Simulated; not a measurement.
**Geometry relaxation of TiS$_{2}$ (part 2 of 2)**

TiS$_{2}$ (3 atoms in the cell); DFT PBE+D3(BJ), scalar-relativistic, plane waves, PAW, no spin polarisation; cutoff 420 eV, 15×15×8 k-mesh, Gaussian smearing of 0.1 eV. The structure derives from an entry of the Crystallography Open Database.

Geometry of the input (Å; fractional positions):
```
3.4120  0.0000  0.0000
-1.7060  2.9549  0.0000
0.0000  0.0000  5.6950
Ti 0.0000  0.0000  0.0000
S  0.3333  0.6667  0.2500
S  0.6667  0.3333  0.7500
```

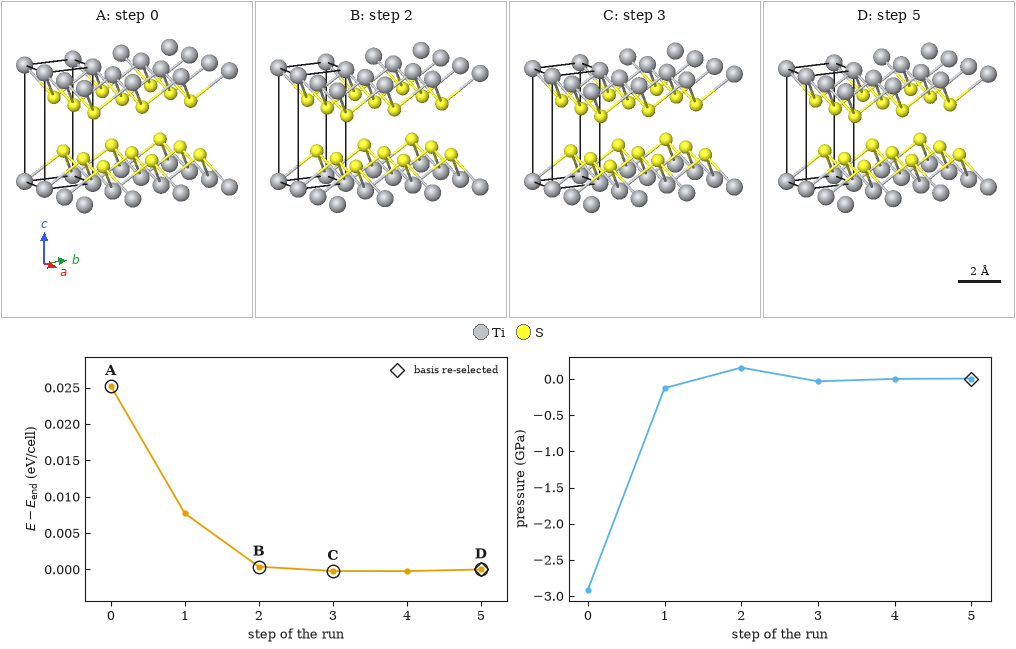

**Figure 1.** Frames of the relaxation (ball-and-stick view of the cell of the calculation, repeated 3 × 3 × 1, seen slightly off an axis) above the curves, on which the letters mark them (the first geometry is step 0 here and step 1 in the log).

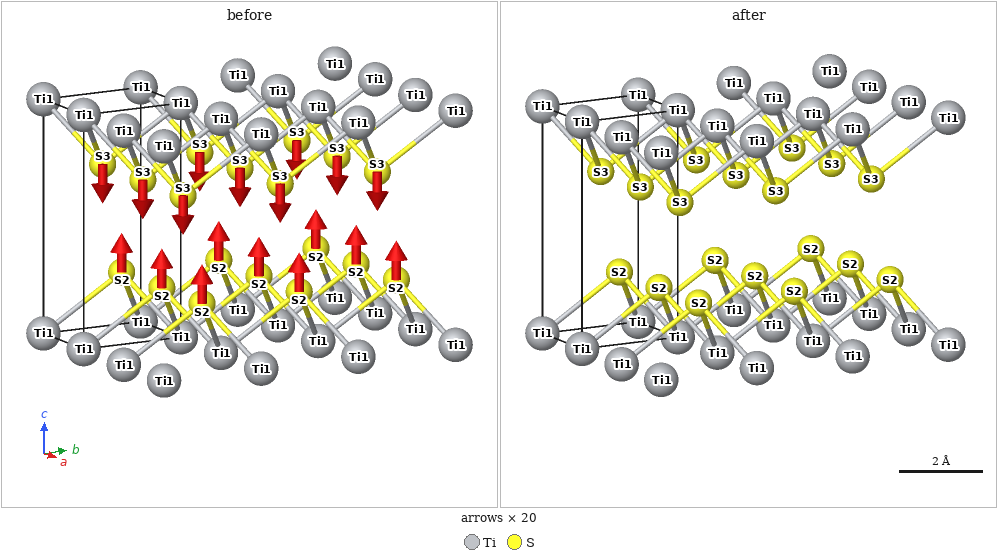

**Figure 2.** Before (left) and after (right) the relaxation, at one scale (ball-and-stick view of the cell of the calculation, repeated 3 × 3 × 1, seen slightly off an axis). The red arrows give the displacements (without the part carried along by the change of the cell), magnified 20 times. The energy falls by 25.4 meV per cell of the calculation in 4 geometry steps. Largest force component: 0.13 eV/Å at the start, 0.00018 eV/Å at the end. Pressure: −2.91 GPa at the start and 0.01 GPa at the end. The largest moves relative to the cell, 0.048 Å, are those of S2 and S3. Ti stays in place. Cell: a = b 3.412 → 3.361 Å (−1.5 %), c 5.695 → 5.520 Å (−3.1 %). Volume −6.0 %. Among the contacts that change: Ti1–S2 2.431 → 2.409 Å. The space group stays P-3m1 (No. 164). A last SCF at the same geometry on a re-selected plane-wave basis shifts the energy by +0.2 meV per cell of the calculation. (Atoms are counted from 1 in the order of the input.)

```
basis re-selected at this cell: Δ(F+E_penalty+E_count) = +2.268e-4 eV, ΔP = +0.005 GPa vs the last step (what re-selecting the basis moved, of the pressure what is left beyond the Pulay correction that the steps carried, after the strain that the cell walked since its last selection, with what the two solves' SCF thresholds leave and, on support functions, any second-order correction that the steps lacked; it is no measure of the basis error at this ecutwfc). This SCF's stress stands 6.79e-3 GPa from its target on what of the cell is left free (relax.cell.stress_tol is 5.00e-2 GPa) and its largest allowed force component is 1.77e-4 eV/Å (relax.f_tol is 5.00e-3 eV/Å): within both
SCF converged after 6 iterations
Free energy (F): -4308.843681 eV
Harris-Foulkes:  -4308.843681 eV  (|F-HF|=9.09e-13)
Internal energy: -4308.841625 eV  (E = F + TS)
E sigma→0 (E₀):  -4308.842653 eV
Entropy (-TS):   -0.002056 eV (-0.685 meV/atom)
Fermi energy:    8.665422 eV
--- Per-component energies (eV) ---
  E_band       = -194.836227
  E_kinetic    = 487.163360
  E_local      = -1473.208952  (includes V_loc(G=0)·N_el)
  E_nonlocal   = 62.930775
  E_hartree    = 602.947241
  E_xc         = -293.157954
  E_vxc        = -298.795742  (∫ρ·V_xc dr)
  E_paw        = -2247.008786  (= ΣΔE_a)
  E_vpaw       = -178.820287  (= ΣTr[D̂ρ^β])
  E_aug_tail   = 0.000138  (compensation charges beyond the density's cutoff)
  E_ewald      = -1447.277686
  E_disp       = -1.229761  (pairwise vdW)
  E_smearing   = -0.002056  (= −TS)
  E_closure    = 0.000000  (closes the sum)
  Σ components = -4308.843681   (vs F -4308.843681, Δ=0.00e0)
--- Forces (eV/Å), atoms counted from 1 ---
  atom   1  Ti     0.00000000     0.00000000     0.00000000
  atom   2  S     -0.00000000     0.00000000    -0.00017708
  atom   3  S      0.00000000    -0.00000000     0.00017708
  max |Σ_I F_I| component: 1.85e-17 eV/Å
--- Stress (GPa, compression-positive) ---
        0.005281       0.000000       0.000000
        0.000000       0.005281      -0.000000
        0.000000      -0.000000       0.006788
  P = ⅓ Tr σ = 0.0058 GPa (0.058 kbar)
--- Band table (eV; the first three rows and the last of 192) ---
  k-point 0: bands = ["-48.8470", "-25.0896", "-25.0380", "-25.0380", "-5.3686", "-3.4573", "2.9829", "5.8835", "5.8835", "8.8303", "8.8303", "8.8395", "9.2131", "9.2131", "9.5531", "12.1430"]
  k-point 1: bands = ["-48.8470", "-25.0896", "-25.0380", "-25.0380", "-5.3194", "-3.5541", "3.1634", "5.8927", "5.8927", "8.3492", "8.7896", "8.7896", "9.2100", "9.2100", "9.8190", "12.2061"]
  k-point 2: bands = ["-48.8470", "-25.0897", "-25.0380", "-25.0380", "-5.1778", "-3.8044", "3.6609", "5.9157", "5.9157", "7.4811", "8.6958", "8.6958", "9.2010", "9.2010", "10.0897", "12.3582"]
  k-point 191: bands = ["-48.8304", "-25.1433", "-25.1433", "-25.0548", "-3.2871", "-3.2871", "4.0548", "4.0548", "4.8063", "5.3848", "6.4395", "6.4395", "9.9728", "10.1711", "10.1711", "12.5487"]
--- Relaxed structure (5 steps of the walk, 5 accepted, 1 SCFs on fresh bases) ---
  F+E_penalty+E_count = -4308.84368141 eV   max|allowed force component| = 1.771e-4 eV/Å   (the final SCF, on the basis selected at the relaxed cell)
  cell:  # Å, volume = 53.9882 Å³
    - [3.3605463363524075, -5.223584354076287e-33, -1.7344815682198e-17]
    - [-1.6802731681762038, 2.9103184978759096, 8.67240784109901e-18]
    - [-2.8950388426238744e-17, 2.3502668326427172e-32, 5.520119857395401]
  atoms:
    - { symbol: Ti, position: [-1.2120438577615778e-34, 1.0155768796217895e-34, -1.015348829954233e-19] }
    - { symbol: S, position: [0.3333333333333333, 0.6666666666666666, 0.2586701181544777] }
    - { symbol: S, position: [0.6666666666666666, 0.3333333333333333, 0.7413298818455223] }
```

Trajectory as extended XYZ (Å, eV, eV/Å), 6 frames, from step=1 to step=6
```
3
Lattice="3.4120 0.0000 0.0000 -1.7060 2.9549 0.0000 0.0000 0.0000 5.6950" Properties=species:S:1:pos:R:3:forces:R:3 step=1 energy=-4308.81847 pressure_GPa=-2.91
Ti    0.0000    0.0000    0.0000    0.0000   0.0000   0.0000
S     0.0000    1.9699    1.4238    0.0000   0.0000  -0.1303
S     1.7060    0.9850    4.2713    0.0000   0.0000   0.1303
3
Lattice="3.3334 0.0000 0.0000 -1.6667 2.8868 0.0000 0.0000 0.0000 5.5197" Properties=species:S:1:pos:R:3:forces:R:3 step=2 energy=-4308.83597 pressure_GPa=-0.13
Ti    0.0000    0.0000    0.0000    0.0000   0.0000   0.0000
S     0.0000    1.9246    1.4552    0.0000   0.0000  -0.2375
S     1.6667    0.9623    4.0644    0.0000   0.0000   0.2375
3
Lattice="3.3573 0.0000 0.0000 -1.6786 2.9075 0.0000 0.0000 0.0000 5.5592" Properties=species:S:1:pos:R:3:forces:R:3 step=3 energy=-4308.84330 pressure_GPa=0.16
Ti    0.0000    0.0000    0.0000    0.0000   0.0000   0.0000
S     0.0000    1.9383    1.4276    0.0000   0.0000   0.0430
S     1.6786    0.9692    4.1316    0.0000   0.0000  -0.0430
3
Lattice="3.3604 0.0000 0.0000 -1.6802 2.9102 0.0000 0.0000 0.0000 5.5257" Properties=species:S:1:pos:R:3:forces:R:3 step=4 energy=-4308.84390 pressure_GPa=-0.03
Ti    0.0000    0.0000    0.0000    0.0000   0.0000   0.0000
S     0.0000    1.9401    1.4284    0.0000   0.0000  -0.0027
S     1.6802    0.9701    4.0973    0.0000   0.0000   0.0027
3
Lattice="3.3605 0.0000 0.0000 -1.6803 2.9103 0.0000 0.0000 0.0000 5.5201" Properties=species:S:1:pos:R:3:forces:R:3 step=5 energy=-4308.84391 pressure_GPa=0.00
Ti    0.0000    0.0000    0.0000    0.0000   0.0000   0.0000
S     0.0000    1.9402    1.4279    0.0000   0.0000  -0.0003
S     1.6803    0.9701    4.0922    0.0000   0.0000   0.0003
3
Lattice="3.3605 0.0000 0.0000 -1.6803 2.9103 0.0000 0.0000 0.0000 5.5201" Properties=species:S:1:pos:R:3:forces:R:3 step=6 energy=-4308.84368 pressure_GPa=0.01
Ti    0.0000    0.0000    0.0000    0.0000   0.0000   0.0000
S     0.0000    1.9402    1.4279    0.0000   0.0000  -0.0002
S     1.6803    0.9701    4.0922    0.0000   0.0000   0.0002
```

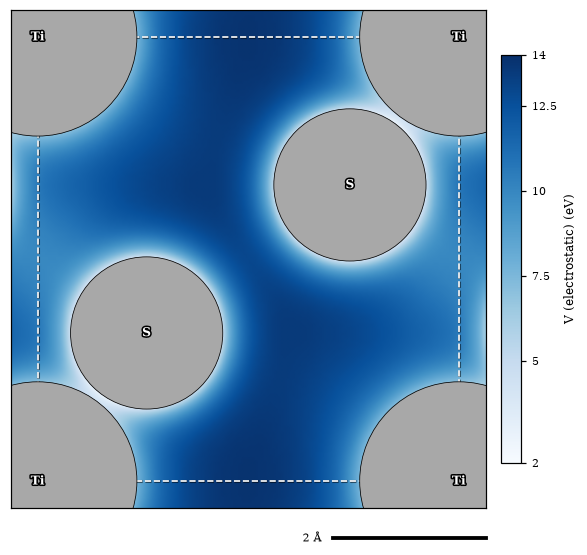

**Figure 3.** Electrostatic potential energy of an electron on the (110) plane of the conventional cell. Grey discs, where drawn, cover atomic cores. The plane passes through Ti and S nuclei. Outside the cores the potential energy rises away from the atoms and is highest about 2.3 Å from the nearest atoms; outside the discs it spans about 12 eV, and its zero is arbitrary. The plotted fields are those of the smooth pseudo-waves, so they aren't physical inside the PAW spheres.

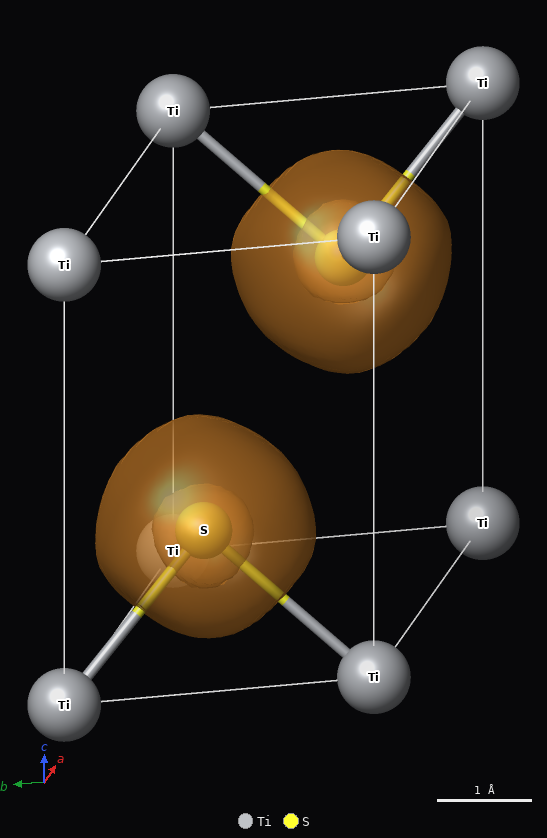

**Figure 4.** Isosurface of the electron localisation function at 0.7 (orange), seen at an oblique angle. Only the valence region is drawn (cores and ρ < 0.01 e/Å³ removed). Sticks mark near contacts. The outline is the cell set on symmetry axes. Values along some short contacts: Ti–S (2.41 Å): the ELF is about 0.50 at the midpoint.

Timing: a run of the PBE+D3(BJ) cell relaxation behind this (3 atoms in its input) took 53 s of wall time on one thread of Arm Neoverse V2, with a peak memory of 0.45 GiB. Command: `dft run input.yaml --threads 1 --pin off --max-ram 2560MiB --backend cpu --events-out ev --progress --plain --runs-dir out`. The host was shared, and the program was a development build.
